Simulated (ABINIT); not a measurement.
## Geometry relaxation, with input and output: LaP (part 3 of 3)

LaP (Fm-3m, 2 atoms in the cell); Kohn-Sham DFT of a periodic cell, LDA, HGH LDA semicore, no spin polarisation (ABINIT 10.8.3); cutoff 1115.67 eV, 6×6×6 k-mesh, fermi-dirac of 0.05 eV. The structure derives from an entry of the Crystallography Open Database.

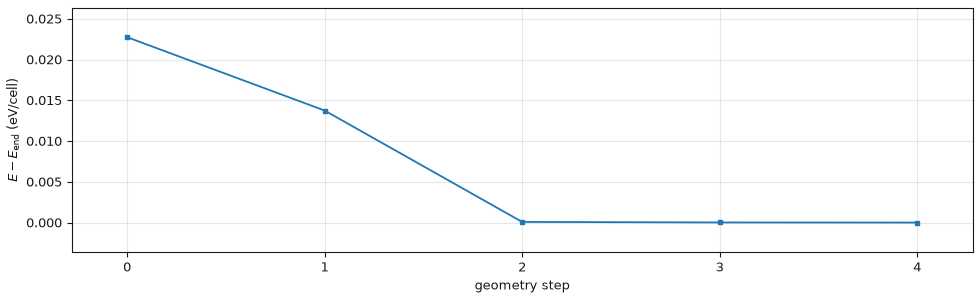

**Figure 1.** Progress of the relaxation, step by step (steps are counted from 0).

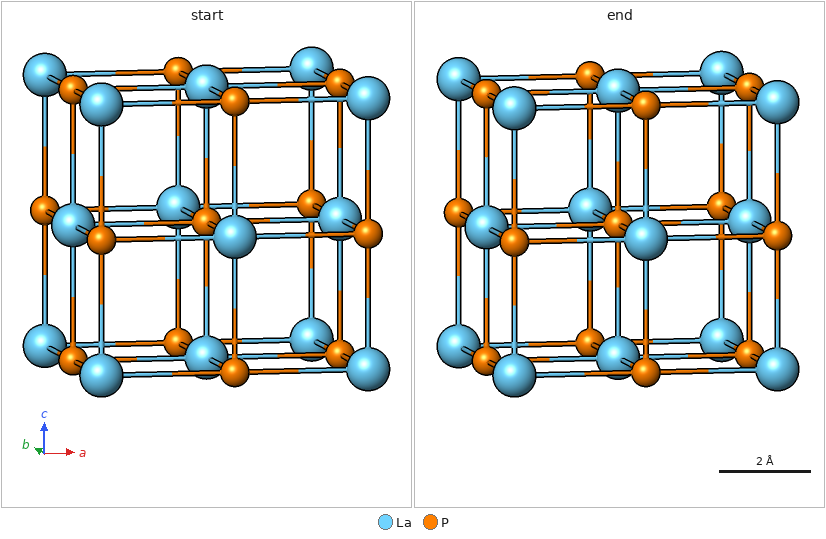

**Figure 2.** Before (left) and after (right) the relaxation, at one scale (ball-and-stick view of the cell 4 times as large as that of the calculation, set on its symmetry axes, seen slightly off an axis). No atom moves by more than 0.005 Å relative to the cell. The drawn cell changes as follows: a = b = c 6.025 → 5.940 Å (−1.4 %); the volume changes by −4.2 %. Distances before and after: La1–P2 3.013 → 2.970 Å. The space group stays Fm-3m (No. 225). After 4 geometry steps the energy has fallen by 22.7 meV per cell of the calculation. All forces vanish by symmetry, so only the cell relaxes. (Atoms are counted from 1 in the order of the input.)

This output came from the following input.

## Input file
```
pp_dirpath "./"
pseudos "La_sc.hgh, P.hgh"

acell 3*1.0
rprim
     0.0000000000     5.6927999504     5.6927999504
     5.6927999504     0.0000000000     5.6927999504
     5.6927999504     5.6927999504     0.0000000000
ntypat 2
znucl 57 15
natom 2
typat 1 2
chkprim 0
chksymtnons 0
tolsym 1.0e-6
xred
            0.0            0.0            0.0
            1/2            1/2            1/2

ecut 41.0
ecutsm 0.5

kptopt 1
ngkpt 6 6 6
nshiftk 1
shiftk 0.0 0.0 0.0

ixc 7

nband 15
occopt 3
tsmear 0.00183747

nstep 80
tolvrs 1.0e-12

iomode 3
prteig 0
prtebands 0
prtwf 0
prtden 0

ionmov 2
optcell 2
ntime 50
tolmxf 2.0e-5
dilatmx 1.08
```

Launched with:
```bash
abinit run.abi > log 2>&1
```

## Key numbers

| quantity | value |
| --- | --- |
| outcome | converged |
| space group (tolerance 0.01 Å) | Fm-3m (225) |
| electrons treated | 16 |
| free energy | −1047.3024 eV |
| Fermi energy | 5.284 eV |
| gap on the k-point mesh | none (metallic) |
| pressure | 0.00 GPa |
| final volume | 52.39 Å³ |
| largest force (length of the vector) at the end | under 0.001 eV/Å |
| final cell | a = 4.200 Å, b = 4.200 Å, c = 4.200 Å, α = 60.00°, β = 60.00°, γ = 60.00° |
| hardware | 1 thread of AMD EPYC (Zen 3), 32 GiB of memory available, shared host |
| wall time | 6 min |
| peak memory | 0.1 GiB |
